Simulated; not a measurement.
# CaFeO2: from the listed structure to its properties, part 3 of 3

This session takes CaFeO2 and sets out to relax cell and atoms and compute bands, density of states and charges.

DFT PBE, scalar-relativistic, plane waves, PAW. The steps go on from the part before.

### 4 Electronic structure at the relaxed geometry

input.yaml reads:

```yaml
crystal:
  lattice:
    - [3.8407979932, 0.0, 0.0]
    - [0.0, 3.8407979932, 0.0]
    - [0.0, 0.0, 3.2247020681]
  atoms:
    - { symbol: Ca, position: [0.5, 0.5, 0.5] }
    - { symbol: Fe, position: [0.0, 0.0, 0.0], spin: 2.82 }
    - { symbol: O, position: [0.5, 0.0, 0.0], spin: 0.14 }
    - { symbol: O, position: [0.0, 0.5, 0.0], spin: 0.14 }
basis:
  ecutwfc: 420
kpoints:
  mp_grid: { grid: [12, 12, 12] }
  band_path:
    path:
      - [[0.0, 0.0, 0.0], [0.0, 0.5, 0.0], [0.5, 0.5, 0.0], [0.0, 0.0, 0.0], [0.0, 0.0, 0.5], [0.0, 0.5, 0.5], [0.5, 0.5, 0.5], [0.0, 0.0, 0.5]]
      - [[0.0, 0.5, 0.0], [0.0, 0.5, 0.5]]
      - [[0.5, 0.5, 0.0], [0.5, 0.5, 0.5]]
    npoints: 14
hamiltonian:
  xc: pbe
scf:
  occupations: { method: gaussian, width: 0.1 }
  n_extra_bands: 10
output:
  forces: true
  stress: true
  eigenvalues: true
  populations: true
  dos: { projected: true, de: 0.02, nscf_kmesh: { grid: [18, 18, 18] } }
  bader: true
magnetization:
  spin_polarized: true
checkpoint:
  read: start.run
  write: ck
  compress: false
  write_wavefunctions: false
  write_every: 100000
```

Command:

```bash
$ dft run input.yaml --threads 1 --pin off --max-ram 2560MiB --backend cpu --events-out ev --progress --plain --runs-dir out
```

Output:

```text
Warning: checkpoint.read: spin seed differs: saved 4687495df5ba…, current 89b1070f2f42…; the loaded state replaces the seed-built initial guess (but the starting_ns of a DFT+U solve that opens without the state's occupation matrices), so the run may converge into the producing seed's basin, or, where the symmetry group that follows from this deck's starting moments and starting_ns does not hold the saved magnetisation, lose that magnetisation at its first build. Where atoms have moved since the state was saved, this difference can also decide whether moments are moved with them. A self-consistent run of this deck without the state starts from its starting moments and, under a DFT+U term, its starting_ns
Warning: RAYON_NUM_THREADS=1 ignored (pool sized by the plan → 1); use --threads N
scf.n_extra_bands = 10 over 19 filled bands (N_el = 38.0): the run solves 29 bands
Engine: dft, aarch64-unknown-linux-gnu
Pseudopotentials: kind: paw
Pseudopotential: Ca, paw, valence charge 10, recommended cutoff 420 eV (normal), Ca.paw
Pseudopotential: Fe, paw, valence charge 16, recommended cutoff 420 eV (normal), Fe.paw
Pseudopotential: O, paw, valence charge 6, recommended cutoff 420 eV (normal), O.paw
Functional definition: PBE
  parameter kappa = 0.804
  parameter beta = 0.06672455060314922
  exchange = pbe_x(kappa = kappa, mu = beta*pi^2/3)
  correlation = pbe_c(beta = beta)
Crystal: 4 atoms, lattice volume = 47.570 Å³
Basis set: ecut = 420 eV, 939 PW (Γ), exchange–correlation on 54×54×48 points (8 copies of the dense FFT grid, shifted against one another)
Bands: 29, of which v1, the nominal top of the filled ones, is band 19 counted from 1 (18 counted from 0)
Symmetry: 16 space group operations
Space group: P4/mmm (ITA 123), of the structure as read, at distance tolerance 3.6e-5 Å
Magnetic group: BNS 123.339 (UNI 999), of the structure as read, at distance tolerance 3.6e-5 Å
k-points: 196 of 1728
Non-local potential: Ca, projectors of the file, l = 0: 3, l = 1: 2, l = 2: 2
Non-local potential: Fe, projectors of the file, l = 0: 3, l = 1: 2, l = 2: 3, l = 3: 1
Non-local potential: O, projectors of the file, l = 0: 2, l = 1: 2, l = 2: 1
PAW form: soft (Blöchl's): semilocal exchange-correlation on the pseudo side does not see the compensation charge
PAW one-centre angular grid: Ca, 110 points (default); XC on 64 Gauss nodes
PAW one-centre angular grid: Fe, 590 points (default); XC on 64 Gauss nodes
PAW one-centre angular grid: O, 110 points (default); XC on 64 Gauss nodes
Initial density: read from a saved state, or passed on in memory by an earlier SCF of this step, an earlier step, the calling program or the single point that the run made first
Stability of the state it starts from, as read at its close in the collinear treatment: not read negative (Ritz values of 1 − χ₀K, real part plus size of imaginary part, from 0.70 to 1.1, by its mixing steps under the symmetry group of the SCF that read it); its run was given moments
Starting moments: Σ|m| = 3.1 μB on 3 of 4 sites; this step starts from the density that it was given
Initial wavefunctions: pseudopotential atomic-orbital guess
Functional: x = pbe(κ = 0.804, μ = 0.2195149727645171), c = pbe(β = 0.06672455060314922)
iter 1 solved again at ethr=7.38e-6 eV; its pass at ethr=3.10e-3 eV (dr2=2.80e-3 eV) is discarded
SCF iter   1: F=—  HF=-7435.239524 eV  |F-HF|=—  |Δ(HF+E_count)|=         —  Δρ=5.18e-6 (↑5.18e-6 ↓4.60e-6)  dr2=1.36e-8  dr2_m=2.58e-10  M=3.002 μB ∫|m|=3.246 μB  β_m=0.30  ethr=7.38e-6  ⟨swp⟩=2.0  Hψ=77452  notcnv=0
eigensolver tolerance schedule: the retry pair's looser diagonalisation over-reported the residual by 205916.00 of it (diagonalisation noise at an unbounded share of the residual, at the tolerance the schedule requests for it); recorded, not acted on — ethr = c·dr2/N_el stays at c = 1.0e-1
preconditioner: auto → Kerker (q_TF=auto, 2.628 Å⁻¹)  [metal: Δε(μ)=0.005 eV  Ē_g=15.166 eV  σ=0.100 eV  W_gap=0.03  n_scr=18 (ndim 8)  ℏωp=28.5 eV  f_vac=0.000  D(μ)=1.90/eV (n_scr^D=18)]
spin=Collinear: Kerker preconditioning applied to the charge; magnetization (m = ρ↑ − ρ↓) channel mixes plain (no charge-response kernel on spin).
SCF iter   2: F=—  HF=-7435.239532 eV  |F-HF|=—  |Δ(HF+E_count)|=   7.90e-6  Δρ=2.08e-6 (↑2.08e-6 ↓1.99e-6)  dr2=3.19e-9  dr2_m=1.79e-11  M=3.002 μB ∫|m|=3.246 μB  β_m=0.25  ethr=3.58e-11  ⟨swp⟩=7.1  Hψ=53890  notcnv=0
SCF iter   3: F=-7435.239532 eV  HF=-7435.239532 eV  |F-HF|=9.26e-10  |Δ(HF+E_count)|=  5.34e-10  Δρ=1.35e-6 (↑1.35e-6 ↓1.30e-6)  dr2=1.24e-9  dr2_m=8.63e-12  M=3.002 μB ∫|m|=3.246 μB  ethr=8.39e-12  ⟨swp⟩=1.3  Hψ=24545  notcnv=0
SCF 1 converged in 3 iterations: F = -7435.239532 eV  dr2 = 1.24e-9
NSCF: frozen V_eff on 129 k-points
NSCF: frozen V_eff on 550 k-points
SCF converged after 3 iterations
Magnetization: 3.0019 μB (20.5010 up, 17.4990 down)
Absolute magnetization: 3.2480 μB (∫|ρ↑−ρ↓|, with the PAW one-centre terms)
Spin contamination: 0.0691 ħ² per cell (⟨S²⟩ above its minimum at these occupations)
Per-site moments (μB) at R_I (Å): [(-0.016521786006425607, 1.0343480200155255), (2.567911611228736, 0.7921645860975001), (0.12601469793822628, 0.7921645860975001), (0.12601469793822595, 0.7921645860975001)]
Free energy (F): -7435.239532 eV
Harris-Foulkes:  -7435.239532 eV  (|F-HF|=9.26e-10)
Internal energy: -7435.230041 eV  (E = F + TS)
E sigma→0 (E₀):  -7435.234786 eV
Entropy (-TS):   -0.009491 eV (-2.373 meV/atom)
Fermi energy:    11.867747 eV
--- Per-component energies (eV) ---
  E_band       = -403.405393
  E_kinetic    = 975.593147
  E_local      = -3964.478084  (includes V_loc(G=0)·N_el)
  E_nonlocal   = 382.681726
  E_hartree    = 1574.570004
  E_xc         = -402.593606
  E_vxc        = -511.226788  (∫ρ·V_xc dr)
  E_paw        = -2541.460551  (= ΣΔE_a)
  E_vpaw       = -435.123272  (= ΣTr[D̂ρ^β])
  E_aug_tail   = 0.006156  (compensation charges beyond the density's cutoff)
  E_ewald      = -3459.548833
  E_smearing   = -0.009491  (= −TS)
  E_closure    = 0.000000  (closes the sum)
  Σ components = -7435.239532   (vs F -7435.239532, Δ=0.00e0)
--- Forces (eV/Å), atoms counted from 1 ---
  atom   1  Ca     0.00000000     0.00000000     0.00000000
  atom   2  Fe     0.00000000    -0.00000000    -0.00000000
  atom   3  O      0.00000000     0.00000000     0.00000000
  atom   4  O      0.00000000    -0.00000000    -0.00000000
  max |Σ_I F_I| component: 1.25e-28 eV/Å
--- Stress (GPa, compression-positive) ---
       -0.010368       0.000000       0.000000
        0.000000      -0.010368       0.000000
        0.000000       0.000000      -0.018669
  P = ⅓ Tr σ = -0.0131 GPa (-0.131 kbar)
--- Band table (eV; the first three rows and the last of 392) ---
  k-point 0 ↑: bands = ["-77.4658", "-43.7471", "-43.7471", "-43.0367", "-28.4487", "-9.4709", "-9.4709", "-9.3116", "-7.9781", "-6.9035", "6.2201", "6.2201", "7.9388", "8.2787", "8.3045", "8.7462", "8.8436", "8.8436", "9.0220", "9.0220", "9.8941", "13.2606", "14.8808", "16.1795", "16.9348", "17.4310", "17.4310", "21.4118", "22.7522"]
  k-point 1 ↑: bands = ["-77.4658", "-43.7470", "-43.7470", "-43.0375", "-28.4448", "-9.4651", "-9.4651", "-9.4241", "-7.8701", "-6.8920", "6.2037", "6.2037", "7.5400", "8.3116", "8.6090", "8.6150", "8.8066", "8.8066", "9.0133", "9.0133", "9.8974", "13.3917", "15.0515", "16.3403", "16.9458", "17.5122", "17.5122", "21.4937", "22.7454"]
  k-point 2 ↑: bands = ["-77.4656", "-43.7468", "-43.7468", "-43.0397", "-28.4339", "-9.6742", "-9.4489", "-9.4489", "-7.6309", "-6.8605", "6.1569", "6.1569", "6.9707", "8.2812", "8.3309", "8.7235", "8.7235", "8.9766", "8.9766", "9.0090", "9.9040", "13.7491", "15.5476", "16.7553", "16.9762", "17.7364", "17.7364", "21.6926", "22.7192"]
  k-point 195 ↓: bands = ["-74.2173", "-40.4751", "-40.4751", "-40.1007", "-28.3927", "-9.8177", "-9.5340", "-9.5340", "-6.7314", "-6.7314", "4.6263", "5.9348", "6.0528", "6.8901", "6.8901", "9.7687", "11.9678", "12.8353", "12.8445", "12.8445", "13.1606", "16.1032", "16.6230", "16.6230", "17.6977", "18.1891", "20.2939", "21.5715", "22.6774"]
--- Löwdin populations: 4 sites ---
  site symbol       q [e]    m [muB]
     0     Ca      8.3439    -0.0087
     1     Fe     15.1947     2.7141
     2      O      7.0050     0.1828
     3      O      7.0050     0.1828
  spilling = 0.011878 (of n_electrons = 38.000000)
--- Bader charges: 4 sites ---
  site symbol  charge [e]  shift [e]    m [muB]
     0     Ca      1.5139     0.0001    -0.0304
     1     Fe      1.0288     0.0026     2.7500
     2      O     -1.2713     0.0013     0.1411
     3      O     -1.2713     0.0013     0.1411
  estimated error of the sums over rays = 4.8e-4 e
```

Wall time 1.7 min (1 thread of Arm Neoverse V1, shared host); peak memory 0.82 GiB.

start.run is the saved state of the run that this one goes on from.

By site:

| atom | moment in the atom's sphere (μB) | Löwdin electrons | Bader charge (e) | Bader volume (Å³) |
| --- | --- | --- | --- | --- |
| Ca1 | -0.02 | 8.34 | +1.51 | 11.4 |
| Fe2 | 2.57 | 15.19 | +1.03 | 12.1 |
| O3 | 0.13 | 7.01 | -1.27 | 12.1 |
| O4 | 0.13 | 7.01 | -1.27 | 12.1 |

The Löwdin counts miss 0.45 of the 38 electrons, which the atomic orbitals do not span, so they are no charges.

bands.tsv at the labelled points (eV, zero at the Fermi level; the bands nearest the Fermi level):

| point | band 19 up | band 20 up | band 17 dn | band 21 up | band 18 dn | band 19 dn | band 20 dn | band 21 dn |
| --- | --- | --- | --- | --- | --- | --- | --- | --- |
| Γ | -2.85 | -2.85 | -2.33 | -1.97 | -0.72 | -0.05 | -0.05 | 0.74 |
| X | -1.61 | -1.19 | -1.77 | -0.70 | 0.02 | 0.85 | 1.18 | 1.60 |
| M | -1.31 | -1.31 | -1.83 | 2.30 | 1.05 | 1.15 | 1.15 | 4.22 |
| Γ | -2.85 | -2.85 | -2.33 | -1.97 | -0.72 | -0.05 | -0.05 | 0.74 |
| Z | -3.19 | -1.95 | -0.61 | -1.91 | -0.61 | -0.47 | 0.58 | 0.78 |
| R | -1.83 | -1.60 | -0.87 | -0.02 | 0.59 | 0.82 | 0.87 | 2.17 |
| A | -1.44 | -1.36 | 0.10 | 0.26 | 0.97 | 0.98 | 0.98 | 1.29 |
| Z | -3.19 | -1.95 | -0.61 | -1.91 | -0.61 | -0.47 | 0.58 | 0.78 |
| X | -1.61 | -1.19 | -1.77 | -0.70 | 0.02 | 0.85 | 1.18 | 1.60 |
| R | -1.83 | -1.60 | -0.87 | -0.02 | 0.59 | 0.82 | 0.87 | 2.17 |
| M | -1.31 | -1.31 | -1.83 | 2.30 | 1.05 | 1.15 | 1.15 | 4.22 |
| A | -1.44 | -1.36 | 0.10 | 0.26 | 0.97 | 0.98 | 0.98 | 1.29 |

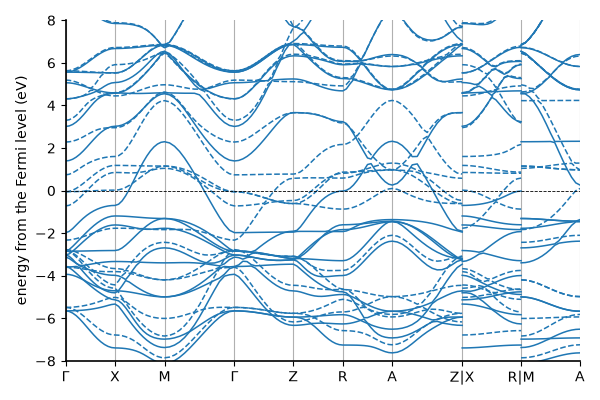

Bands along the path. Spin down is dashed. Deeper bands lie below the window drawn.

States per cell in windows of 1 eV, from dos.tsv and pdos.tsv (zero at the Fermi level):

```csv
from,to,total,Fe 3d,O 2p
-8,-7,0.77,0.15,0.51
-7,-6,2.18,0.51,1.49
-6,-5,3.60,0.69,2.67
-5,-4,2.92,0.50,2.25
-4,-3,2.68,0.71,1.82
-3,-2,2.09,1.22,0.77
-2,-1,2.37,1.60,0.59
-1,0,1.39,1.08,0.14
0,1,2.49,2.00,0.38
1,2,1.04,0.68,0.21
2,3,0.88,0.29,0.14
3,4,1.47,0.22,0.19
4,5,2.40,0.09,0.12
5,6,4.06,0.07,0.14
```

A further 20 or so states lie below the table's range.

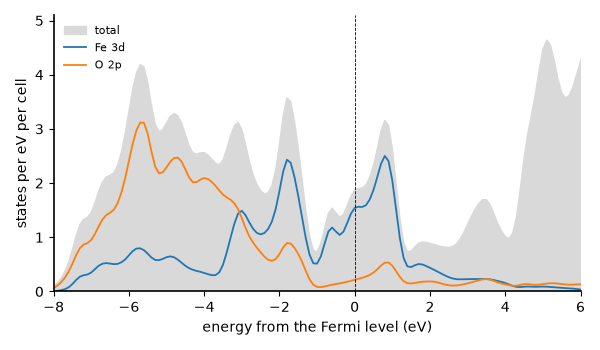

Total and projected density of states, smoothed over about 0.40 eV.

### 5 Outcome

The summary covers parts 1 to 3. Changes of volume or cell count from the first structure of part 1.

| quantity | value |
| --- | --- |
| relaxed cell | a = 3.841 Å, b = 3.841 Å, c = 3.225 Å, α = 90.00°, β = 90.00°, γ = 90.00° |
| space group (0.01 Å) | P4/mmm (No. 123) |
| volume | 11.89 Å³/atom |
| formation energy (elements from runs with the same settings, not shown) | -1.99 eV/atom |
| total moment | 3.00 μB/cell |
| gap | none (metal) |
| states at the Fermi level | 2.15 per eV per cell |
| Bader charges | Ca +1.51, Fe +1.03, O -1.27 e |

**Reading.** The relaxed volume is 6.3 % smaller than at the start. The shape changed too: the edges of the input's cell moved by -1.3, -1.3, -3.9 %. It comes out metallic. Of the projected weight within 0.25 eV of the Fermi level, the largest part is Fe 3d (85 %). Charge transfer between the atoms is strong (Bader charges up to 1.5 e). With one magnetic atom in the cell only ferromagnetic order fits, and no U was applied, so an antiferromagnetic state was not tested. Without a U such compounds often come out metallic though many are antiferromagnetic insulators.
